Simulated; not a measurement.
# Single-point calculation, with input and output: FeCo (part 2 of 2)

Continued. System: FeCo (slab, 12 atoms in the cell). Method: DFT PBEsol, scalar-relativistic, plane waves, PAW, spin-polarised; cutoff 420 eV, 12×9×1 k-mesh, Gaussian smearing of 0.1 eV, collinear spins. The structure derives from an entry of the Crystallography Open Database. It belongs to a series of runs on one base structure; here: (1 1 0) slab cut from the bulk.

Geometry of the input (Å; fractional positions):
```
2.8004  0.0000  0.0000
0.0000  3.9604  0.0000
0.0000  0.0000  24.9010
Fe 0.5000  0.0000  0.3012
Co 0.0000  0.5000  0.3012
Fe 0.5000  0.5000  0.3807
Co 0.0000  0.0000  0.3807
Fe 0.5000  0.0000  0.4602
Co 0.0000  0.5000  0.4602
Fe 0.5000  0.5000  0.5398
Co 0.0000  0.0000  0.5398
Fe 0.5000  0.0000  0.6193
Co 0.0000  0.5000  0.6193
Fe 0.5000  0.5000  0.6988
Co 0.0000  0.0000  0.6988
```

## Output, continued
```
  k-point 0 ↑: bands = ["-89.5974", "-89.5934", "-89.5622", "-89.5622", "-89.0841", "-89.0841", "-82.0425", "-82.0365", "-82.0156", "-82.0155", "-81.8309", "-81.8308", "-53.0234", "-53.0044", "-53.0020", "-52.9817", "-52.9694", "-52.9687", "-52.9669", "-52.9638", "-52.9478", "-52.9478", "-52.9477", "-52.9471", "-52.5315", "-52.5315", "-52.4728", "-52.4728", "-52.4524", "-52.4524", "-48.2396", "-48.2212", "-48.2197", "-48.1994", "-48.1948", "-48.1880", "-48.1738", "-48.1705", "-48.1646", "-48.1636", "-48.1631", "-48.1619", "-48.1334", "-48.1314", "-47.9275", "-47.9275", "-47.8925", "-47.8925", "-2.6392", "-1.8699", "-0.7713", "0.3114", "0.8363", "0.8862", "1.0077", "1.0272", "1.0450", "1.3099", "1.3139", "1.4421", "1.8916", "1.9139", "2.0395", "2.4008", "2.5122", "2.6139", "2.8095", "2.8986", "2.9899", "3.1875", "3.3635", "3.4178", "3.4476", "3.4826", "3.4888", "3.5668", "3.6178", "3.6683", "3.7177", "3.9830", "4.3628", "4.4056", "4.4135", "4.4908", "4.5224", "4.5267", "4.5594", "4.6040", "4.6145", "4.6609", "4.6792", "4.7123", "4.7405", "4.7769", "4.8504", "4.8533", "4.9446", "5.0083", "5.1058", "5.1753", "5.1759", "5.2615", "5.3486", "5.6335", "5.7050", "5.7414", "5.8237", "5.8945", "5.9760", "6.0059", "6.0387", "6.0758", "6.3810", "6.3811", "6.5746", "6.9189", "8.3008", "9.9200", "11.3352", "11.5214", "11.6431", "12.6834", "13.1446", "13.3541", "13.3826", "13.5734", "13.7283", "14.2655", "14.9659", "14.9951", "15.0669", "15.4409", "15.9519", "16.1378", "16.2063", "17.3485", "18.0167"]
  k-point 1 ↑: bands = ["-89.5972", "-89.5935", "-89.5622", "-89.5622", "-89.0841", "-89.0841", "-82.0423", "-82.0367", "-82.0157", "-82.0156", "-81.8309", "-81.8309", "-53.0226", "-53.0074", "-52.9983", "-52.9832", "-52.9691", "-52.9667", "-52.9666", "-52.9638", "-52.9478", "-52.9478", "-52.9474", "-52.9474", "-52.5315", "-52.5315", "-52.4722", "-52.4722", "-52.4523", "-52.4523", "-48.2400", "-48.2292", "-48.2120", "-48.2078", "-48.1912", "-48.1882", "-48.1738", "-48.1707", "-48.1638", "-48.1633", "-48.1628", "-48.1605", "-48.1337", "-48.1325", "-47.9283", "-47.9283", "-47.8926", "-47.8926", "-2.5102", "-1.7460", "-0.6566", "0.4126", "0.8813", "0.9774", "1.0449", "1.0821", "1.0935", "1.3305", "1.3604", "1.4663", "1.8908", "1.9402", "2.1094", "2.4783", "2.5413", "2.6881", "2.7940", "2.9675", "3.0158", "3.2511", "3.3671", "3.4020", "3.4820", "3.4872", "3.5518", "3.5669", "3.5698", "3.6634", "3.6871", "3.9621", "4.0052", "4.3685", "4.3966", "4.4066", "4.4414", "4.4572", "4.5380", "4.5423", "4.5894", "4.5928", "4.6640", "4.7137", "4.7742", "4.8135", "4.8351", "4.8584", "4.8794", "4.9689", "5.0309", "5.0959", "5.2525", "5.2878", "5.3244", "5.6112", "5.6279", "5.6941", "5.7327", "5.7839", "5.8671", "5.9383", "5.9966", "6.2678", "6.2689", "6.4012", "6.4483", "6.9994", "7.6701", "9.0908", "10.5756", "11.4546", "11.6308", "12.1405", "12.7996", "13.6324", "13.7885", "13.9575", "14.2945", "14.8001", "15.1627", "15.3276", "15.5214", "15.5764", "16.3323", "16.4429", "16.4520", "17.5703", "18.1172"]
  k-point 2 ↑: bands = ["-89.5968", "-89.5937", "-89.5622", "-89.5622", "-89.0840", "-89.0840", "-82.0417", "-82.0371", "-82.0158", "-82.0158", "-81.8310", "-81.8309", "-53.0204", "-53.0104", "-52.9941", "-52.9858", "-52.9682", "-52.9659", "-52.9639", "-52.9628", "-52.9481", "-52.9477", "-52.9476", "-52.9467", "-52.5314", "-52.5314", "-52.4708", "-52.4708", "-52.4521", "-52.4520", "-48.2408", "-48.2371", "-48.2183", "-48.2040", "-48.1993", "-48.1820", "-48.1738", "-48.1712", "-48.1642", "-48.1639", "-48.1584", "-48.1575", "-48.1353", "-48.1351", "-47.9304", "-47.9304", "-47.8930", "-47.8930", "-2.1310", "-1.3835", "-0.3263", "0.6916", "0.8786", "1.1968", "1.2267", "1.2374", "1.2501", "1.3413", "1.4842", "1.5353", "1.8495", "2.0772", "2.2903", "2.6260", "2.7066", "2.7774", "2.9052", "3.0893", "3.1669", "3.2616", "3.3371", "3.4171", "3.4214", "3.4318", "3.5079", "3.5303", "3.5405", "3.7354", "3.7478", "3.7556", "3.9222", "4.1047", "4.1326", "4.2773", "4.3342", "4.3953", "4.4154", "4.4281", "4.5101", "4.5685", "4.5894", "4.6045", "4.6128", "4.6950", "4.6993", "4.7711", "4.8267", "4.9752", "5.0470", "5.0984", "5.1640", "5.1900", "5.3410", "5.4209", "5.4264", "5.4416", "5.5714", "5.6297", "5.6527", "5.7361", "5.8665", "5.9571", "5.9713", "5.9737", "6.5097", "7.1444", "7.6953", "7.8736", "9.0078", "10.5660", "11.8124", "11.9541", "12.3822", "13.1461", "13.8744", "14.0173", "15.4376", "15.7955", "15.8233", "16.0019", "16.2438", "16.7723", "17.0092", "17.1105", "17.4180", "17.7703", "18.1777"]
  k-point 34 ↓: bands = ["-87.4096", "-87.4089", "-87.3672", "-87.3672", "-86.9580", "-86.9580", "-78.8564", "-78.8552", "-78.8221", "-78.8221", "-78.5718", "-78.5718", "-50.8953", "-50.8944", "-50.8872", "-50.8867", "-50.8615", "-50.8615", "-50.8584", "-50.8580", "-50.8245", "-50.8228", "-50.8124", "-50.8115", "-50.4491", "-50.4491", "-50.4354", "-50.4354", "-50.4028", "-50.4028", "-45.1448", "-45.1431", "-45.1321", "-45.1313", "-45.1157", "-45.1156", "-45.1029", "-45.0987", "-45.0725", "-45.0668", "-45.0469", "-45.0445", "-44.8391", "-44.8390", "-44.8335", "-44.8335", "-44.8201", "-44.8201", "2.2191", "2.2378", "2.2574", "2.2718", "2.4776", "2.5235", "2.6333", "2.6475", "3.2015", "3.2060", "3.2833", "3.2986", "4.0763", "4.1228", "4.1321", "4.1407", "4.2738", "4.3072", "4.3237", "4.3546", "4.4513", "4.4764", "4.4865", "4.4955", "4.8761", "4.9028", "5.0049", "5.0407", "5.5250", "5.5702", "5.6649", "5.6941", "6.6070", "6.7826", "6.8567", "6.8915", "6.9537", "7.0315", "7.0352", "7.0614", "7.1259", "7.1637", "7.2214", "7.2320", "7.3065", "7.3700", "7.4128", "7.4174", "7.4820", "7.4967", "7.6138", "7.6173", "7.7453", "7.7484", "8.0293", "8.0337", "8.0910", "8.1574", "8.2452", "8.3088", "8.3224", "8.4685", "8.5023", "8.7043", "8.8852", "9.0615", "9.1660", "9.3990", "9.4829", "9.5905", "10.0380", "10.1270", "13.2238", "13.2260", "13.4247", "13.4306", "14.8589", "14.9484", "15.0059", "15.1181", "15.6908", "15.7966", "16.1904", "16.3582", "16.5787", "16.6402", "17.3417", "17.4832", "17.9109"]
--- Löwdin populations: 12 sites ---
  site symbol       q [e]    m [muB]
     0     Fe     15.7389     2.8977
     1     Co     16.8104     1.7721
     2     Fe     15.7543     2.7938
     3     Co     16.7761     1.7908
     4     Fe     15.7623     2.7911
     5     Co     16.7748     1.7841
     6     Fe     15.7623     2.7911
     7     Co     16.7748     1.7841
     8     Fe     15.7543     2.7938
     9     Co     16.7761     1.7908
    10     Fe     15.7389     2.8976
    11     Co     16.8104     1.7721
  spilling = 0.013972 (of n_electrons = 198.000000)
```

## File populations.tsv
```
# site	symbol	l	j	q_up	q_dn
# orbitals = lowdin
# n_electrons = 198.000000
# spilling = 0.013972
0	Fe	0_3S	-	0.994836	0.995244
0	Fe	0_4S	-	0.480767	0.498329
0	Fe	1_3P	-	2.998468	2.998158
0	Fe	2_3D	-	4.844207	1.928893
1	Co	0_3S	-	0.994891	0.994903
1	Co	0_4S	-	0.478181	0.505415
1	Co	1_3P	-	2.998626	2.998025
1	Co	2_3D	-	4.819564	3.020772
2	Fe	0_3S	-	0.993080	0.993554
2	Fe	0_4S	-	0.466741	0.485834
2	Fe	1_3P	-	2.998711	2.998364
2	Fe	2_3D	-	4.815521	2.002479
3	Co	0_3S	-	0.993181	0.993158
3	Co	0_4S	-	0.468489	0.492018
3	Co	1_3P	-	2.998841	2.997956
3	Co	2_3D	-	4.822970	3.009519
4	Fe	0_3S	-	0.993043	0.993536
4	Fe	0_4S	-	0.473513	0.488282
4	Fe	1_3P	-	2.998644	2.998319
4	Fe	2_3D	-	4.811507	2.005460
5	Co	0_3S	-	0.993103	0.993132
5	Co	0_4S	-	0.472104	0.490810
5	Co	1_3P	-	2.998797	2.997977
5	Co	2_3D	-	4.815431	3.013404
6	Fe	0_3S	-	0.993043	0.993536
6	Fe	0_4S	-	0.473513	0.488282
6	Fe	1_3P	-	2.998644	2.998319
6	Fe	2_3D	-	4.811506	2.005459
7	Co	0_3S	-	0.993103	0.993132
7	Co	0_4S	-	0.472105	0.490810
7	Co	1_3P	-	2.998797	2.997977
7	Co	2_3D	-	4.815429	3.013398
8	Fe	0_3S	-	0.993080	0.993554
8	Fe	0_4S	-	0.466741	0.485833
8	Fe	1_3P	-	2.998711	2.998364
8	Fe	2_3D	-	4.815522	2.002481
9	Co	0_3S	-	0.993181	0.993158
9	Co	0_4S	-	0.468489	0.492018
9	Co	1_3P	-	2.998841	2.997956
9	Co	2_3D	-	4.822970	3.009519
10	Fe	0_3S	-	0.994836	0.995244
10	Fe	0_4S	-	0.480766	0.498328
10	Fe	1_3P	-	2.998468	2.998158
10	Fe	2_3D	-	4.844209	1.928901
11	Co	0_3S	-	0.994891	0.994903
11	Co	0_4S	-	0.478181	0.505414
11	Co	1_3P	-	2.998626	2.998025
11	Co	2_3D	-	4.819565	3.020775
```

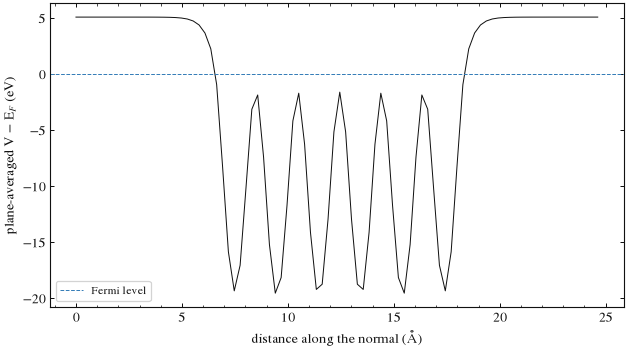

**Figure 1.** Plane average of the electrostatic potential energy of an electron across the cell, from the Fermi level. The vacuum level lies 5.08 eV above the Fermi level.

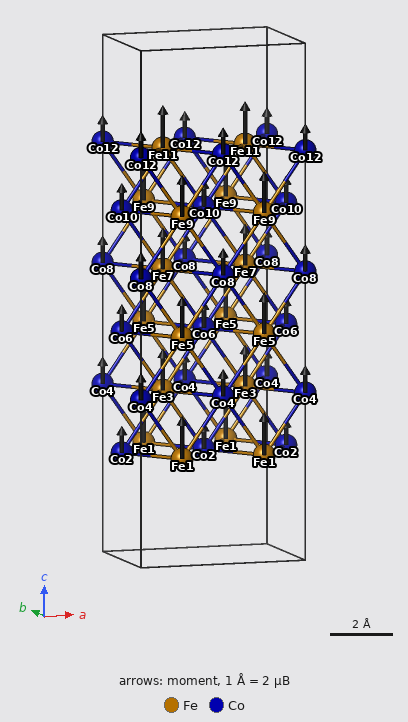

**Figure 2.** Magnetic moments of the sites as black arrows (ball-and-stick view of the 2 × 1 repeat of the cell, with the vacuum cut short, seen slightly off an axis; atoms are numbered from 1 in the order of the input); small moments hardly show. The run is collinear, so the axis drawn is arbitrary. Site moments: Fe1, Fe11 (2.81 μB); Fe3, Fe5, Fe7, Fe9 (2.73 μB); Co4, Co10 (1.80 μB); Co6, Co8 (1.79 μB); Co2, Co12 (1.76 μB). They are counted near the atoms and needn't add up to the moment of the cell.

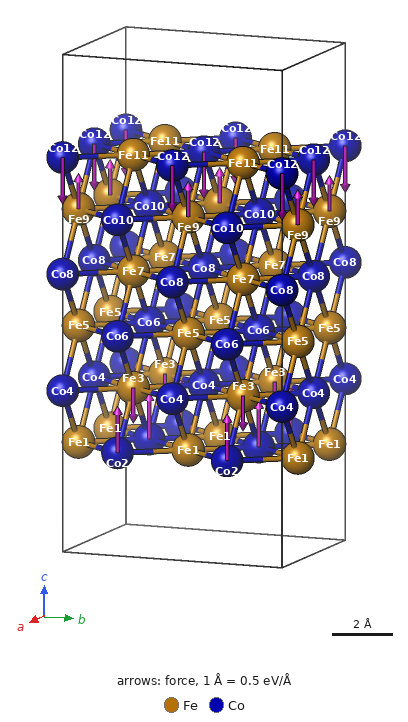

**Figure 3.** Forces on the atoms as pink arrows (ball-and-stick view of the 2 × 2 repeat of the cell, with the vacuum cut short, seen slightly off an axis; atoms are numbered from 1 in the order of the input); the smallest are left out. The largest act on Co2, Co12 (0.81 eV/Å); Fe3, Fe9 (0.62 eV/Å). The geometry is not a stationary point of this energy.

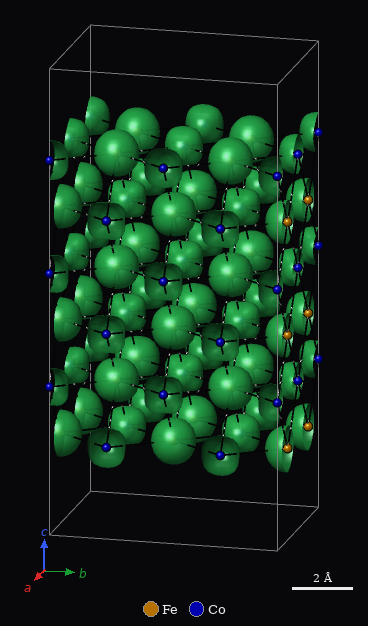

**Figure 4.** Isosurfaces of the spin density at +0.3 (green) and −0.3 e/Å³ (red), seen slightly off an axis. Sticks mark near contacts. The cell of the calculation (12 atoms) carries 26.8 μB net. Only one sign reaches the isovalue. The plotted fields are those of the smooth pseudo-waves, so they aren't physical inside the PAW spheres.

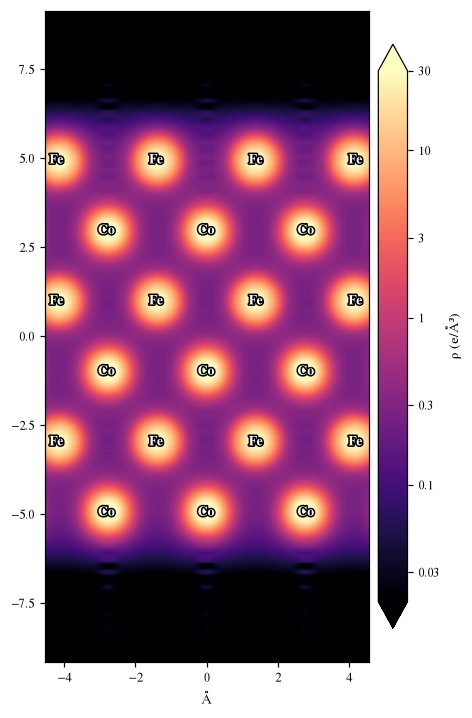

**Figure 5.** Valence charge density (pseudo) on the (010) plane of the calculation cell, a cut from vacuum to vacuum. Fe–Co (2.43 Å): the density is about 0.38 e/Å³ at the midpoint. The density dies away to nearly zero in the vacuum.

## Results in brief

| quantity | value |
| --- | --- |
| outcome | converged |
| electrons treated | 198 |
| free energy | −57247.6209 eV |
| work function, top face | 5.08 eV |
| work function, bottom face | 5.08 eV |
| Fermi energy | 6.567 eV |
| gap on the k-point mesh | none (metallic) |
| net moment of the cell | 26.82 μB |
| integrated absolute moment | 28.24 μB |
| work function (upper face) | 5.08 eV |
| largest force (length of the vector) | 0.808 eV/Å |
| hardware | 4 threads of Arm Neoverse V2, 24 GiB of memory available, shared host |
| wall time | 3.6 min (CPU time 14 min) |
| peak memory | 2.2 GiB |

## Remarks

Warnings of the run: the exchange-correlation potential is rough where the density is thin.
